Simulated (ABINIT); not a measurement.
## Run report: TaTi, geometry relaxation (part 3 of 3)

TaTi (2 atoms in the cell); Kohn-Sham DFT of a periodic cell, LDA, JTH PAW LDA v2.0, no spin polarisation (ABINIT 10.8.3); cutoff 517.02 eV, 10×10×6 k-mesh, fermi-dirac of 0.05 eV. The structure derives from a Materials Project entry.

Geometry of the input (Å; fractional positions):
```
1.6329  -2.2975  0.0000
1.6329  2.2975  0.0000
0.0000  0.0000  4.6841
Ta 0.0000  0.0000  0.0000
Ti 0.5000  0.5000  0.5000
```

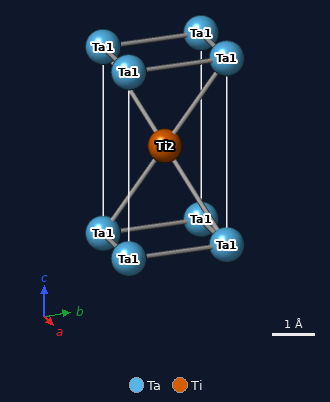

Fig. 1: The geometry at step 3 of the log (ball-and-stick view of the cell of the calculation, seen slightly off an axis; atoms are numbered from 1 in the order of the input).

### Log, continued
```
 Cartesian coordinates (xcart) [bohr]
  0.00000000000000E+00  0.00000000000000E+00  0.00000000000000E+00
  3.01618977562859E+00  4.44089209850063E-16  4.31415275783923E+00
 Reduced coordinates (xred)
  0.00000000000000E+00  0.00000000000000E+00  0.00000000000000E+00
  5.00000000000000E-01  5.00000000000000E-01  5.00000000000000E-01
 Cartesian forces (fcart) [Ha/bohr]; max,rms= 0.00000E+00 0.00000E+00 (free atoms)
 -0.00000000000000E+00 -0.00000000000000E+00 -0.00000000000000E+00
 -0.00000000000000E+00 -0.00000000000000E+00 -0.00000000000000E+00
 Gradient of E wrt nuclear positions in reduced coordinates (gred)
 -0.00000000000000E+00  0.00000000000000E+00  0.00000000000000E+00
 -0.00000000000000E+00  0.00000000000000E+00  0.00000000000000E+00
 Scale of Primitive Cell (acell) [bohr]
  5.23820482478210E+00  5.23820482478210E+00  8.62830551567847E+00
 Real space primitive translations (rprimd) [bohr]
  3.01618977562858E+00 -4.28268479154888E+00  0.00000000000000E+00
  3.01618977562859E+00  4.28268479154888E+00  0.00000000000000E+00
  0.00000000000000E+00  0.00000000000000E+00  8.62830551567847E+00
 Unitary Cell Volume (ucvol) [Bohr^3]=  2.22910376159666E+02
 Angles (23,13,12)= [degrees]
  9.00000000000000E+01  9.00000000000000E+01  1.09687806923993E+02
 Lengths [Bohr]
  5.23820482478210E+00  5.23820482478210E+00  8.62830551567847E+00
 Stress tensor in cartesian coordinates (strten) [Ha/bohr^3]
  5.55571489144202E-06  0.00000000000000E+00  0.00000000000000E+00
  0.00000000000000E+00 -3.21890508188163E-05  0.00000000000000E+00
  0.00000000000000E+00  0.00000000000000E+00  1.23732125840645E-05
 Total energy (etotal) [Ha]= -1.17971611947405E+02

 Difference of energy with previous step (new-old):
           Absolute (Ha)=-2.30143E-05
           Relative     =-1.95084E-07

--- Iteration: ( 5/60) Internal Cycle: (1/1)
--------------------------------------------------------------------------------

---SELF-CONSISTENT-FIELD CONVERGENCE--------------------------------------------

--- !BeginCycle
iteration_state: {dtset: 1, itime: 5, icycle: 1, }
solver: {iscf: 17, nstep: 100, nline: 4, wfoptalg: 10, }
tolerances: {tolvrs: 1.00E-09, }
...

     iter   Etot(hartree)      deltaE(h)  residm     nres2
 ETOT  1  -117.97264345952    -1.180E+02 9.269E+00 3.763E-01
 ETOT  2  -117.97176131114     8.821E-04 4.331E-02 4.854E-02
 ETOT  3  -117.97240165292    -6.403E-04 2.435E-02 3.714E-01
 ETOT  4  -117.97163596769     7.657E-04 2.285E-03 5.685E-04
 ETOT  5  -117.97165425907    -1.829E-05 5.878E-04 3.217E-05
 ETOT  6  -117.97165450583    -2.468E-07 2.396E-04 9.688E-06
 ETOT  7  -117.97165449730     8.532E-09 5.364E-05 4.859E-07
 ETOT  8  -117.97165449760    -3.036E-10 4.949E-05 1.013E-07
 ETOT  9  -117.97165449763    -2.541E-11 3.436E-05 2.107E-08
 ETOT 10  -117.97165449760     2.585E-11 2.939E-05 4.348E-10

 At SCF step   10       nres2   =  4.35E-10 < tolvrs=  1.00E-09 =>converged.

 Cartesian components of stress tensor (hartree/bohr^3)
  sigma(1 1)=  7.83091363E-06  sigma(3 2)=  0.00000000E+00
  sigma(2 2)=  5.66009066E-06  sigma(3 1)=  0.00000000E+00
  sigma(3 3)=  5.03761977E-06  sigma(2 1)=  0.00000000E+00

--- !ResultsGS
iteration_state: {dtset: 1, itime: 5, icycle: 1, }
comment   : Summary of ground state results
lattice_vectors:
- [  3.0078541,  -4.3228735,   0.0000000, ]
- [  3.0078541,   4.3228735,   0.0000000, ]
- [  0.0000000,   0.0000000,   8.5861702, ]
lattice_lengths: [   5.26635,    5.26635,    8.58617, ]
lattice_angles: [ 90.000,  90.000, 110.340, ] # degrees, (23, 13, 12)
lattice_volume:   2.2328460E+02
convergence: {deltae:  2.585E-11, res2:  4.348E-10, residm:  2.939E-05, diffor: null, }
etotal    :  -1.17971654E+02
entropy   :   0.00000000E+00
fermie    :   1.67538144E-01
cartesian_stress_tensor: # hartree/bohr^3
- [  7.83091363E-06,   0.00000000E+00,   0.00000000E+00, ]
- [  0.00000000E+00,   5.66009066E-06,   0.00000000E+00, ]
- [  0.00000000E+00,   0.00000000E+00,   5.03761977E-06, ]
pressure_GPa:  -1.8171E-01
xred      :
- [  0.0000E+00,   0.0000E+00,   0.0000E+00, Ta]
- [  5.0000E-01,   5.0000E-01,   5.0000E-01, Ti]
cartesian_forces: # hartree/bohr
- [ -0.00000000E+00,  -0.00000000E+00,  -0.00000000E+00, ]
- [ -0.00000000E+00,  -0.00000000E+00,  -0.00000000E+00, ]
force_length_stats: {min:   0.00000000E+00, max:   0.00000000E+00, mean:   0.00000000E+00, }
...

 Integrated electronic density in atomic spheres:
 ------------------------------------------------
 Atom  Sphere_radius  Integrated_density
    1        2.41973         10.76066690
    2        2.30803         10.29649757

---OUTPUT-----------------------------------------------------------------------

 Cartesian coordinates (xcart) [bohr]
  0.00000000000000E+00  0.00000000000000E+00  0.00000000000000E+00
  3.00785410095833E+00  0.00000000000000E+00  4.29308509426750E+00
 Reduced coordinates (xred)
  0.00000000000000E+00  0.00000000000000E+00  0.00000000000000E+00
  5.00000000000000E-01  5.00000000000000E-01  5.00000000000000E-01
 Cartesian forces (fcart) [Ha/bohr]; max,rms= 0.00000E+00 0.00000E+00 (free atoms)
 -0.00000000000000E+00 -0.00000000000000E+00 -0.00000000000000E+00
 -0.00000000000000E+00 -0.00000000000000E+00 -0.00000000000000E+00
 Gradient of E wrt nuclear positions in reduced coordinates (gred)
 -0.00000000000000E+00  0.00000000000000E+00  0.00000000000000E+00
 -0.00000000000000E+00  0.00000000000000E+00  0.00000000000000E+00
 Scale of Primitive Cell (acell) [bohr]
  5.26634801969224E+00  5.26634801969224E+00  8.58617018853501E+00
 Real space primitive translations (rprimd) [bohr]
  3.00785410095833E+00 -4.32287348552610E+00  0.00000000000000E+00
  3.00785410095833E+00  4.32287348552610E+00  0.00000000000000E+00
  0.00000000000000E+00  0.00000000000000E+00  8.58617018853501E+00
 Unitary Cell Volume (ucvol) [Bohr^3]=  2.23284604892310E+02
 Angles (23,13,12)= [degrees]
  9.00000000000000E+01  9.00000000000000E+01  1.10339629802513E+02
 Lengths [Bohr]
  5.26634801969224E+00  5.26634801969224E+00  8.58617018853501E+00
 Stress tensor in cartesian coordinates (strten) [Ha/bohr^3]
  7.83091363151800E-06  0.00000000000000E+00  0.00000000000000E+00
  0.00000000000000E+00  5.66009066148287E-06  0.00000000000000E+00
  0.00000000000000E+00  0.00000000000000E+00  5.03761977289213E-06
 Total energy (etotal) [Ha]= -1.17971654497604E+02

 Difference of energy with previous step (new-old):
           Absolute (Ha)=-4.25502E-05
           Relative     =-3.60682E-07

--- Iteration: ( 6/60) Internal Cycle: (1/1)
--------------------------------------------------------------------------------

---SELF-CONSISTENT-FIELD CONVERGENCE--------------------------------------------

--- !BeginCycle
iteration_state: {dtset: 1, itime: 6, icycle: 1, }
solver: {iscf: 17, nstep: 100, nline: 4, wfoptalg: 10, }
tolerances: {tolvrs: 1.00E-09, }
...

     iter   Etot(hartree)      deltaE(h)  residm     nres2
 ETOT  1  -117.97166889642    -1.180E+02 1.835E-01 6.054E-03
 ETOT  2  -117.97169684553    -2.795E-05 1.139E-01 1.930E-02
 ETOT  3  -117.97166170426     3.514E-05 7.966E-04 4.588E-03
 ETOT  4  -117.97165525068     6.454E-06 1.178E-04 4.168E-04
 ETOT  5  -117.97165542314    -1.725E-07 3.101E-03 2.005E-05
 ETOT  6  -117.97165545188    -2.873E-08 1.156E-04 1.244E-05
 ETOT  7  -117.97165542738     2.450E-08 1.430E-03 5.269E-07
 ETOT  8  -117.97165542764    -2.620E-10 1.061E-04 2.402E-08
 ETOT  9  -117.97165542765    -1.113E-11 5.381E-05 3.384E-09
 ETOT 10  -117.97165542765    -4.121E-13 1.075E-05 2.746E-09
 ETOT 11  -117.97165542765     4.661E-12 6.630E-06 9.800E-11

 At SCF step   11       nres2   =  9.80E-11 < tolvrs=  1.00E-09 =>converged.

 Cartesian components of stress tensor (hartree/bohr^3)
  sigma(1 1)=  1.01387127E-06  sigma(3 2)=  0.00000000E+00
  sigma(2 2)=  2.66300012E-07  sigma(3 1)=  0.00000000E+00
  sigma(3 3)= -9.84298424E-08  sigma(2 1)=  0.00000000E+00

--- !ResultsGS
iteration_state: {dtset: 1, itime: 6, icycle: 1, }
comment   : Summary of ground state results
lattice_vectors:
- [  3.0056385,  -4.3221311,   0.0000000, ]
- [  3.0056385,   4.3221311,   0.0000000, ]
- [  0.0000000,   0.0000000,   8.5851490, ]
lattice_lengths: [   5.26447,    5.26447,    8.58515, ]
lattice_angles: [ 90.000,  90.000, 110.370, ] # degrees, (23, 13, 12)
lattice_volume:   2.2305528E+02
convergence: {deltae:  4.661E-12, res2:  9.800E-11, residm:  6.630E-06, diffor: null, }
etotal    :  -1.17971655E+02
entropy   :   0.00000000E+00
fermie    :   1.67815967E-01
cartesian_stress_tensor: # hartree/bohr^3
- [  1.01387127E-06,   0.00000000E+00,   0.00000000E+00, ]
- [  0.00000000E+00,   2.66300012E-07,   0.00000000E+00, ]
- [  0.00000000E+00,   0.00000000E+00,  -9.84298424E-08, ]
pressure_GPa:  -1.1589E-02
xred      :
- [  0.0000E+00,   0.0000E+00,   0.0000E+00, Ta]
- [  5.0000E-01,   5.0000E-01,   5.0000E-01, Ti]
cartesian_forces: # hartree/bohr
- [ -0.00000000E+00,  -0.00000000E+00,  -0.00000000E+00, ]
- [ -0.00000000E+00,  -0.00000000E+00,  -0.00000000E+00, ]
force_length_stats: {min:   0.00000000E+00, max:   0.00000000E+00, mean:   0.00000000E+00, }
...

 Integrated electronic density in atomic spheres:
 ------------------------------------------------
 Atom  Sphere_radius  Integrated_density
    1        2.41973         10.75981698
    2        2.30803         10.29608152

---OUTPUT-----------------------------------------------------------------------

 Cartesian coordinates (xcart) [bohr]
  0.00000000000000E+00  0.00000000000000E+00  0.00000000000000E+00
  3.00563852258477E+00  4.44089209850063E-16  4.29257447751188E+00
 Reduced coordinates (xred)
  0.00000000000000E+00  0.00000000000000E+00  0.00000000000000E+00
  5.00000000000000E-01  5.00000000000000E-01  5.00000000000000E-01
 Cartesian forces (fcart) [Ha/bohr]; max,rms= 0.00000E+00 0.00000E+00 (free atoms)
 -0.00000000000000E+00 -0.00000000000000E+00 -0.00000000000000E+00
 -0.00000000000000E+00 -0.00000000000000E+00 -0.00000000000000E+00
 Gradient of E wrt nuclear positions in reduced coordinates (gred)
 -0.00000000000000E+00  0.00000000000000E+00  0.00000000000000E+00
 -0.00000000000000E+00  0.00000000000000E+00  0.00000000000000E+00
 Scale of Primitive Cell (acell) [bohr]
  5.26447340897035E+00  5.26447340897035E+00  8.58514895502375E+00
 Real space primitive translations (rprimd) [bohr]
  3.00563852258477E+00 -4.32213111153633E+00  0.00000000000000E+00
  3.00563852258477E+00  4.32213111153633E+00  0.00000000000000E+00
  0.00000000000000E+00  0.00000000000000E+00  8.58514895502375E+00
 Unitary Cell Volume (ucvol) [Bohr^3]=  2.23055283984123E+02
 Angles (23,13,12)= [degrees]
  9.00000000000000E+01  9.00000000000000E+01  1.10369987087892E+02
 Lengths [Bohr]
  5.26447340897035E+00  5.26447340897035E+00  8.58514895502375E+00
 Stress tensor in cartesian coordinates (strten) [Ha/bohr^3]
  1.01387126626162E-06  0.00000000000000E+00  0.00000000000000E+00
  0.00000000000000E+00  2.66300012381759E-07  0.00000000000000E+00
  0.00000000000000E+00  0.00000000000000E+00 -9.84298424433483E-08
 Total energy (etotal) [Ha]= -1.17971655427646E+02

 Difference of energy with previous step (new-old):
           Absolute (Ha)=-9.30042E-07
           Relative     =-7.88360E-09

 At Broyd/MD step   6, gradients are converged :
  max grad (force/stress) = 1.0139E-04 < tolmxf= 2.0000E-04 ha/bohr (free atoms)

================================================================================

 ----iterations are completed or convergence reached----

 Mean square residual over all n,k,spin=   10.049E-09; max=  66.301E-07
 reduced coordinates (array xred) for    2 atoms
       0.000000000000      0.000000000000      0.000000000000
       0.500000000000      0.500000000000      0.500000000000
 rms dE/dt=  0.0000E+00; max dE/dt=  0.0000E+00; dE/dt below (all hartree)
    1       0.000000000000      0.000000000000      0.000000000000
    2       0.000000000000      0.000000000000      0.000000000000

 cartesian coordinates (angstrom) at end:
    1      0.00000000000000     0.00000000000000     0.00000000000000
    2      1.59051540928500     0.00000000000000     2.27153258806210

 cartesian forces (hartree/bohr) at end:
    1     -0.00000000000000    -0.00000000000000    -0.00000000000000
    2     -0.00000000000000    -0.00000000000000    -0.00000000000000
 frms,max,avg= 0.0000000E+00 0.0000000E+00   0.000E+00  0.000E+00  0.000E+00 h/b

 cartesian forces (eV/Angstrom) at end:
    1     -0.00000000000000    -0.00000000000000    -0.00000000000000
    2     -0.00000000000000    -0.00000000000000    -0.00000000000000
 frms,max,avg= 0.0000000E+00 0.0000000E+00   0.000E+00  0.000E+00  0.000E+00 e/A
 length scales=  5.264473408970  5.264473408970  8.585148955024 bohr
              =  2.785839353542  2.785839353542  4.543065176124 angstroms
 Fermi (or HOMO) energy (eV) =   4.56651   Average Vxc (eV)= -12.31164
 Eigenvalues (   eV  ) for nkpt= 124  k points:
 kpt#   1, nband= 17, wtk=  0.00167, kpt=  0.0000  0.0000  0.0000 (reduced coord)
 -62.37947  -51.11331  -29.21422  -28.48124  -28.20837  -27.47673  -27.40430  -27.33548
  -2.63686    0.94708    3.47684    5.36219    5.45128    5.54937    6.29753    7.41870
   7.59688
 prteigrs : prtvol=0 or 1, do not print more k-points.

--- !EnergyTerms
iteration_state     : {dtset: 1, itime: 6, icycle: 1, }
comment             : Components of total free energy in Hartree
kinetic             :  1.39794832080941E+01
hartree             :  1.84468556586196E+01
xc                  : -1.13962549337829E+01
Ewald energy        : -9.38219423401795E+01
psp_core            :  1.12682744267731E+01
local_psp           : -3.99949890762913E+01
PAW spherical_terms : -1.64519588675945E+01
internal            : -1.17970531924361E+02
'-kT*entropy'       : -1.12338757862000E-03
total_energy        : -1.17971655311940E+02
total_energy_eV     : -3.21017227877093E+03
...

--- !EnergyTermsDC
iteration_state     : {dtset: 1, itime: 6, icycle: 1, }
comment             : '"Double-counting" decomposition of free energy'
band_energy         : -1.99050655355389E+01
Ewald energy        : -9.38219423401795E+01
psp_core            :  1.12682744267731E+01
xc_dc               : -2.20716044614714E+01
PAW spherical_terms :  6.55980587034908E+00
internal            : -1.17970532040068E+02
'-kT*entropy'       : -1.12338757862000E-03
total_energy_dc     : -1.17971655427646E+02
total_energy_dc_eV  : -3.21017228191946E+03
...

--- !EnergyTermsWithPAWCore
iteration_state     : {dtset: 1, itime: 6, icycle: 1, }
comment             : 'Components of total free energy, including PAW core contributions'
Total energy        : -1.64477364583980E+04
Total energy DC     : -1.64477364585137E+04
Total energy (eV)   : -4.47565709641572E+05
Total energy DC (eV): -4.47565709644720E+05
...

 Cartesian components of stress tensor (hartree/bohr^3)
  sigma(1 1)=  1.01387127E-06  sigma(3 2)=  0.00000000E+00
  sigma(2 2)=  2.66300012E-07  sigma(3 1)=  0.00000000E+00
  sigma(3 3)= -9.84298424E-08  sigma(2 1)=  0.00000000E+00

-Cartesian components of stress tensor (GPa)         [Pressure= -1.1589E-02 GPa]
- sigma(1 1)=  2.98291225E-02  sigma(3 2)=  0.00000000E+00
- sigma(2 2)=  7.83481686E-03  sigma(3 1)=  0.00000000E+00
- sigma(3 3)= -2.89590595E-03  sigma(2 1)=  0.00000000E+00

== END DATASET(S) ==============================================================
================================================================================

 -outvars: echo values of variables after computation  --------
            acell      5.2644734090E+00  5.2644734090E+00  8.5851489550E+00 Bohr
           etotal     -1.1797165543E+02
            fcart     -0.0000000000E+00 -0.0000000000E+00 -0.0000000000E+00
                      -0.0000000000E+00 -0.0000000000E+00 -0.0000000000E+00
            rprim      5.7092861699E-01 -8.2099970420E-01  0.0000000000E+00
                       5.7092861699E-01  8.2099970420E-01  0.0000000000E+00
                       0.0000000000E+00  0.0000000000E+00  1.0000000000E+00
           strten      1.0138712663E-06  2.6630001238E-07 -9.8429842443E-08
                       0.0000000000E+00  0.0000000000E+00  0.0000000000E+00
           xangst      0.0000000000E+00  0.0000000000E+00  0.0000000000E+00
                       1.5905154093E+00  2.3500188930E-16  2.2715325881E+00
             xred      0.0000000000E+00  0.0000000000E+00  0.0000000000E+00
                       5.0000000000E-01  5.0000000000E-01  5.0000000000E-01
 Calculation completed.
```

### Trajectory as extended XYZ (Å, eV, eV/Å), 6 frames, from step=0 to step=5
```
2
Lattice="1.6329 -2.2975 0.0000 1.6329 2.2975 0.0000 0.0000 0.0000 4.6841" Properties=species:S:1:pos:R:3:forces:R:3 step=0 energy=-3210.10750
Ta    0.0000    0.0000    0.0000    0.0000   0.0000   0.0000
Ti    1.6329    0.0000    2.3421    0.0000   0.0000   0.0000
2
Lattice="1.6174 -2.2788 0.0000 1.6174 2.2788 0.0000 0.0000 0.0000 4.6376" Properties=species:S:1:pos:R:3:forces:R:3 step=1 energy=-3210.15056
Ta    0.0000    0.0000    0.0000    0.0000   0.0000   0.0000
Ti    1.6174    0.0000    2.3188    0.0000   0.0000   0.0000
2
Lattice="1.5963 -2.2608 0.0000 1.5963 2.2608 0.0000 0.0000 0.0000 4.5691" Properties=species:S:1:pos:R:3:forces:R:3 step=2 energy=-3210.17047
Ta    0.0000    0.0000    0.0000    0.0000   0.0000   0.0000
Ti    1.5963    0.0000    2.2845    0.0000   0.0000   0.0000
2
Lattice="1.5961 -2.2663 0.0000 1.5961 2.2663 0.0000 0.0000 0.0000 4.5659" Properties=species:S:1:pos:R:3:forces:R:3 step=3 energy=-3210.17110
Ta    0.0000    0.0000    0.0000    0.0000   0.0000   0.0000
Ti    1.5961    0.0000    2.2830    0.0000   0.0000   0.0000
2
Lattice="1.5917 -2.2876 0.0000 1.5917 2.2876 0.0000 0.0000 0.0000 4.5436" Properties=species:S:1:pos:R:3:forces:R:3 step=4 energy=-3210.17226
Ta    0.0000    0.0000    0.0000    0.0000   0.0000   0.0000
Ti    1.5917    0.0000    2.2718    0.0000   0.0000   0.0000
2
Lattice="1.5905 -2.2872 0.0000 1.5905 2.2872 0.0000 0.0000 0.0000 4.5431" Properties=species:S:1:pos:R:3:forces:R:3 step=5 energy=-3210.17228
Ta    0.0000    0.0000    0.0000    0.0000   0.0000   0.0000
Ti    1.5905    0.0000    2.2715    0.0000   0.0000   0.0000
```

### Key numbers

| quantity | value |
| --- | --- |
| outcome | converged |
| space group (tolerance 0.01 Å) | Cmmm (65) |
| electrons treated | 25 |
| free energy | −3210.1723 eV |
| Fermi energy | 4.567 eV |
| gap on the k-point mesh | none (metallic) |
| pressure | −0.01 GPa |
| final volume | 33.05 Å³ |
| largest force (length of the vector) at the end | under 0.001 eV/Å |
| final cell | a = 2.786 Å, b = 2.786 Å, c = 4.543 Å, α = 90.00°, β = 90.00°, γ = 110.37° |
| hardware | 1 thread of Arm Neoverse V2, 24 GiB of memory available, shared host |
| wall time | 6.3 min |
| peak memory | 0.17 GiB |

### Remarks

Spin–orbit coupling is left out, which matters for Ta.
